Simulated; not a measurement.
Ti4Si5Ge3

```
CELL_PARAMETERS angstrom
7.17141 0.00000 0.00000
0.00000 0.00000 7.24418
-1.79285 -6.97903 0.00000
ATOMIC_POSITIONS crystal
Ti 0.32069 0.50000 0.78489
Ti 0.82069 0.00000 0.78489
Ti 0.32166 0.00000 0.78440
Ti 0.82166 0.50000 0.78440
Ti 0.42825 0.75007 0.21302
Ti 0.92825 0.25007 0.21302
Ti 0.42825 0.24993 0.21302
Ti 0.92825 0.74993 0.21302
Ge 0.15796 0.50000 0.13168
Ge 0.65796 0.00000 0.13168
Si 0.15678 0.00000 0.12733
Si 0.65678 0.50000 0.12733
Ge 0.09387 0.24751 0.87547
Ge 0.59387 0.74751 0.87547
Ge 0.09387 0.75249 0.87547
Ge 0.59387 0.25249 0.87547
Si 0.49914 0.00000 0.49848
Si 0.99914 0.50000 0.49848
Si 0.00014 0.00000 0.49869
Si 0.50014 0.50000 0.49869
Si 0.24969 0.24966 0.49877
Si 0.74969 0.74966 0.49877
Si 0.24969 0.75034 0.49877
Si 0.74969 0.25034 0.49877
```

Space group Cm; a cell that goes back to a database of computed crystals (as listed there, or changed since), not necessarily the ambient phase; computed without spin polarisation.

Computed with an electronic-structure code, DFT PBE, scalar-relativistic, plane waves, PAW.

In a PAW calculation such maps are meaningful between the atoms, not at the nuclei.

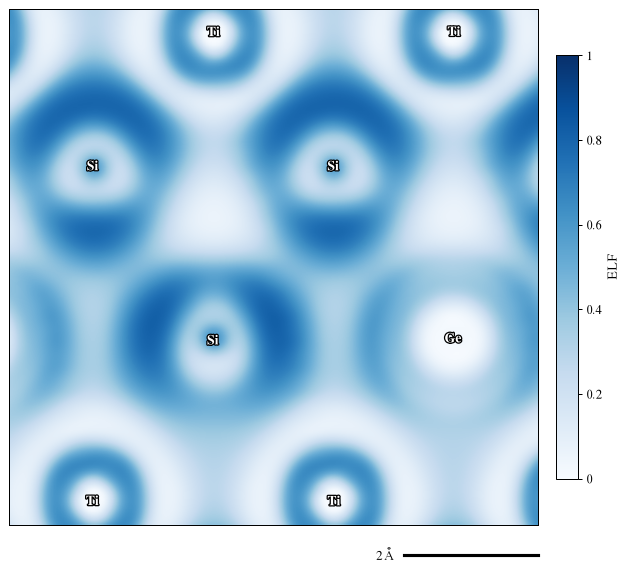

Figure 1. ELF on the (010) plane of the conventional cell.

Q: Interpret the plot.

A: The plane passes through Ti, Ge and Si nuclei. Ti–Si (2.68 Å): the ELF peaks at about 0.80 in the valence shell of Si, 0.9 Å from its nucleus, and is about 0.45 at the midpoint. The features right at Ti lie inside the PAW spheres, where the map follows smoothed inner orbitals and isn't to be read closely.

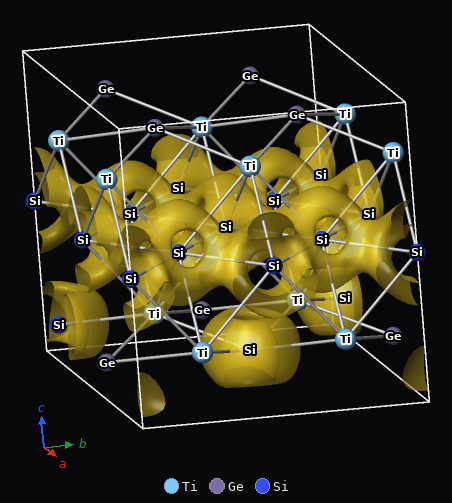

Figure 2. Isosurface of the ELF at 0.65 (yellow), seen slightly off an axis. Only the valence region is drawn (cores and ρ < 0.01 e/Å³ removed). Sticks mark near contacts.

Q: Identify the bonds, lone pairs and shells in this picture.

A: The surface consists of two regions wrapped around Si (the valence shell of each) and sheets that run through the cell in two directions, counted in one cell of 24 atoms. Regions shared between cells count once.


Si–Ge (2.51 Å): the ELF peaks at about 0.70 in the valence shell of Si, 1.0 Å from its nucleus, and is about 0.60 at the midpoint. Si–Si (2.54 Å): the ELF peaks at about 0.75 between the atoms.

Q: Metal or insulator at this level of theory?

A: It is metallic or semimetallic at this level of theory: no gap opens.

Timing: the PBE cell relaxation behind this (12 atoms in its input) needed 7.2 min (wall time) on 2 threads of virtual AMD Turin (Zen 5), with a peak memory of 1.3 GiB. Launch command: `dft run input.yaml --threads 2 --pin off --max-ram 5120MiB --backend cpu --events-out ev --progress --plain --runs-dir out`. The host was shared, so the time is rough. The program was a development build.
